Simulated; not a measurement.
A series of calculations on Rh

Part 1: Vibrations

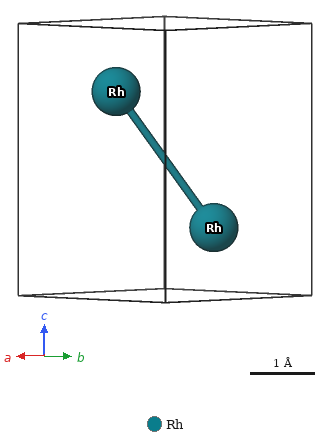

Phonons of a crystal of Rh relaxed at 11 GPa, space group P6₃/mmc (No. 194), at the zone centre. A ball-and-stick model of the cell of the calculation, seen from a free direction.

The calculation used DFT PBEsol, scalar-relativistic, plane waves, PAW.

Input
```yaml
crystal:
  lattice:
    - [2.6592274416, 0.0, 0.0]
    - [-1.3296137208, 2.3029585189, 0.0]
    - [0.0, 0.0, 4.2893607171]
  atoms:
    - { symbol: Rh, position: [0.6666666667, 0.3333333333, 0.75] }
    - { symbol: Rh, position: [0.3333333333, 0.6666666667, 0.25] }
basis:
  ecutwfc: 420
kpoints:
  mp_grid: { grid: [18, 18, 10] }
hamiltonian:
  xc: pbesol
scf:
  occupations: { method: fermi_dirac, width: 0.15 }
output:
  eigenvalues: true
phonons:
  method: dfpt
  eigenvectors: true
```

Command:
```bash
dft run input.yaml --threads 1 --pin off --max-ram 3072MiB --backend cpu --events-out ev --progress --plain --runs-dir out
```

The frequencies depend somewhat on the k-mesh and the smearing.

Question: List the optical modes.

Answer: The calculation's cell holds 2 atoms, so there are 3 optical modes, in 2 levels. The optical modes span E₂g + B₁g. No level is unstable.

```tsv
level	symmetry	frequency (cm⁻¹)	activity
1	E₂g	162	Raman-active
2	B₁g	273	silent
```

The displacement patterns (one member of each degenerate set):

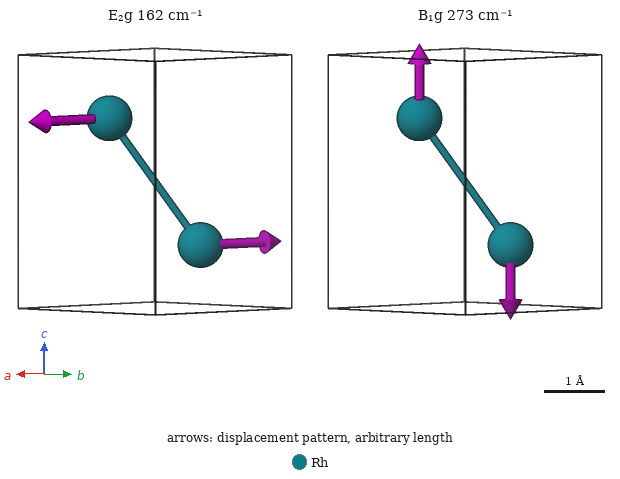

Part 2: Vibrations

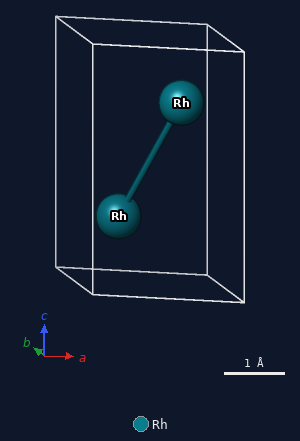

Normal modes of a crystal of Rh relaxed at 22 GPa, space group P6₃/mmc (No. 194), at the zone centre. The picture is a ball-and-stick view of the cell of the calculation, seen slightly off an axis.

Theory: DFT PBEsol, scalar-relativistic, plane waves, PAW.

Input
```yaml
crystal:
  lattice:
    - [2.6320426097, 0.0, 0.0]
    - [-1.3160213048, 2.2794157638, 0.0]
    - [0.0, 0.0, 4.2492335412]
  atoms:
    - { symbol: Rh, position: [0.6666666667, 0.3333333333, 0.75] }
    - { symbol: Rh, position: [0.3333333333, 0.6666666667, 0.25] }
basis:
  ecutwfc: 420
kpoints:
  mp_grid: { grid: [18, 18, 10] }
hamiltonian:
  xc: pbesol
scf:
  occupations: { method: fermi_dirac, width: 0.15 }
output:
  eigenvalues: true
phonons:
  method: dfpt
  eigenvectors: true
```

Command:
```bash
dft run input.yaml --threads 1 --pin off --max-ram 3072MiB --backend cpu --events-out ev --progress --plain --runs-dir out
```

The frequencies depend somewhat on the k-mesh and the smearing.

Which optical modes does it have, at what frequencies, and is it stable there?

Answer. The calculation's cell holds 2 atoms, so there are 3 optical modes, in 2 levels. The optical modes span E₂g + B₁g. No level is unstable.

```tsv
level	symmetry	frequency (cm⁻¹)	activity
1	E₂g	170	Raman-active
2	B₁g	294	silent
```

The displacement patterns (one member of each degenerate set):

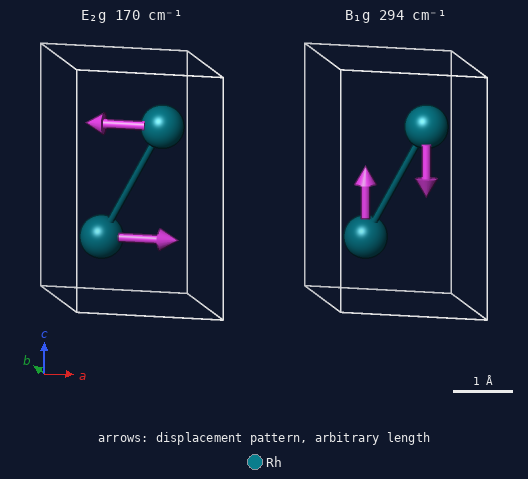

Part 3: One mode

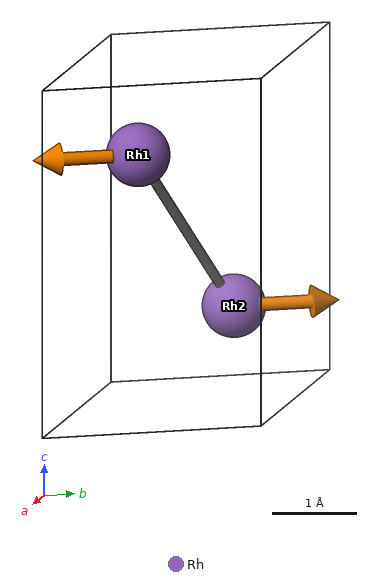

One vibrational mode of solid Rh relaxed at 5 GPa at the zone centre. Displacements are drawn as orange arrows; their common scale and sign are arbitrary. The picture is a ball-and-stick view of the cell of the calculation, seen slightly off an axis.

Computed with DFT PBEsol, scalar-relativistic, plane waves, PAW.

Input file:
```yaml
crystal:
  lattice:
    - [2.6760728256, 0.0, 0.0]
    - [-1.3380364128, 2.3175470493, 0.0]
    - [0.0, 0.0, 4.3140160293]
  atoms:
    - { symbol: Rh, position: [0.6666666667, 0.3333333333, 0.75] }
    - { symbol: Rh, position: [0.3333333333, 0.6666666667, 0.25] }
basis:
  ecutwfc: 420
kpoints:
  mp_grid: { grid: [18, 18, 10] }
hamiltonian:
  xc: pbesol
scf:
  occupations: { method: fermi_dirac, width: 0.15 }
output:
  eigenvalues: true
phonons:
  method: dfpt
  eigenvectors: true
```

Run as
```bash
dft run input.yaml --threads 1 --pin off --max-ram 3072MiB --backend cpu --events-out ev --progress --plain --runs-dir out
```

The frequencies depend somewhat on the k-mesh and the smearing.

Question: Give the symmetry, activity and frequency of this mode.

Answer: This is the E₂g mode (doubly degenerate; one member of the set is drawn) at 157 cm⁻¹, the lowest optical level, Raman-active by symmetry. All motion is along b; atoms of one kind move against one another, with no net shift of their sublattice.

Part 4: Softest mode

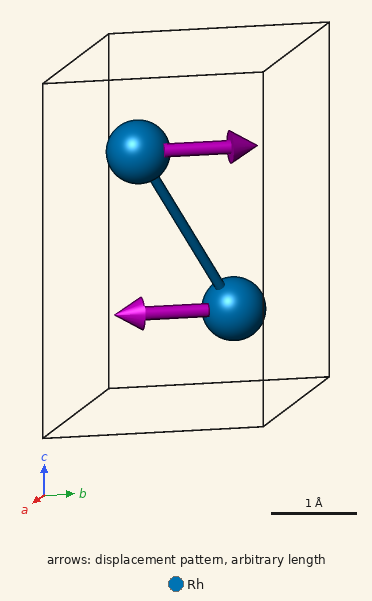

The lowest optical mode of a crystal of Rh, space group P6₃/mmc (No. 194), at the zone centre. Displacements are drawn as purple arrows; their common scale and sign are arbitrary. A ball-and-stick model of the cell of the calculation, seen slightly off an axis.

All numbers below come from DFT PBEsol, scalar-relativistic, plane waves, PAW. Settings: plane-wave cutoff 420 eV; k-point mesh 18 × 18 × 10; occupations fermi dirac; smearing width 0.15 eV; no spin polarisation.

The frequencies depend somewhat on the k-mesh and the smearing.

Question: Is this crystal at a minimum with respect to the drawn distortion?

Answer: Yes: this softest mode has a real frequency, and so have all others here. That speaks for this wave vector alone: the rest of the zone isn't judged here. This is the E₂g mode (doubly degenerate; one member of the set is drawn) at 152 cm⁻¹, the lowest optical level, Raman-active by symmetry. All motion is along b; atoms of one kind move against one another, with no net shift of their sublattice.

Part 5: Softest mode

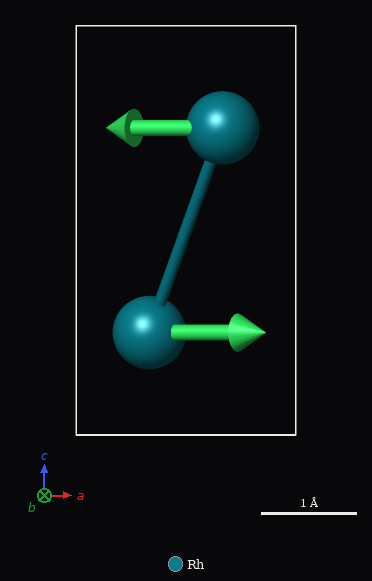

The lowest optical mode of a crystal of Rh at 0.98 times its rest volume, space group P6₃/mmc (No. 194), at the zone centre. The green arrows give the relative displacements of the atoms. The picture is a ball-and-stick view of the cell of the calculation, seen along the b axis.

All numbers below come from an electronic-structure code, DFT PBEsol, scalar-relativistic, plane waves, PAW.

The input:
```yaml
crystal:
  lattice:
    - [2.6728259359, 0.0, 0.0]
    - [-1.3364129679, 2.3147351604, 0.0]
    - [0.0, 0.0, 4.3094101867]
  atoms:
    - { symbol: Rh, position: [0.6666666667, 0.3333333333, 0.75] }
    - { symbol: Rh, position: [0.3333333333, 0.6666666667, 0.25] }
basis:
  ecutwfc: 420
kpoints:
  mp_grid: { grid: [18, 18, 10] }
hamiltonian:
  xc: pbesol
scf:
  occupations: { method: fermi_dirac, width: 0.15 }
output:
  eigenvalues: true
phonons:
  method: dfpt
  eigenvectors: true
```

Command:
```bash
dft run input.yaml --threads 1 --pin off --max-ram 3072MiB --backend cpu --events-out ev --progress --plain --runs-dir out
```

The frequencies depend somewhat on the k-mesh and the smearing.

Is this crystal at a minimum with respect to the drawn distortion?

Answer. Yes: this softest mode has a real frequency, and so have all others here. That speaks for this wave vector alone: the rest of the zone isn't judged here. This is the E₂g mode (doubly degenerate; one member of the set is drawn) at 158 cm⁻¹, the lowest optical level, Raman-active by symmetry. All motion is along a; atoms of one kind move against one another, with no net shift of their sublattice.

Timing: 5 timed runs behind this (PBEsol phonon) took 29 to 32 s of wall time each (median 30 s), on one thread of AMD EPYC 9R45 (Zen 5). The hosts were shared, so the times are rough. The program was a development build.
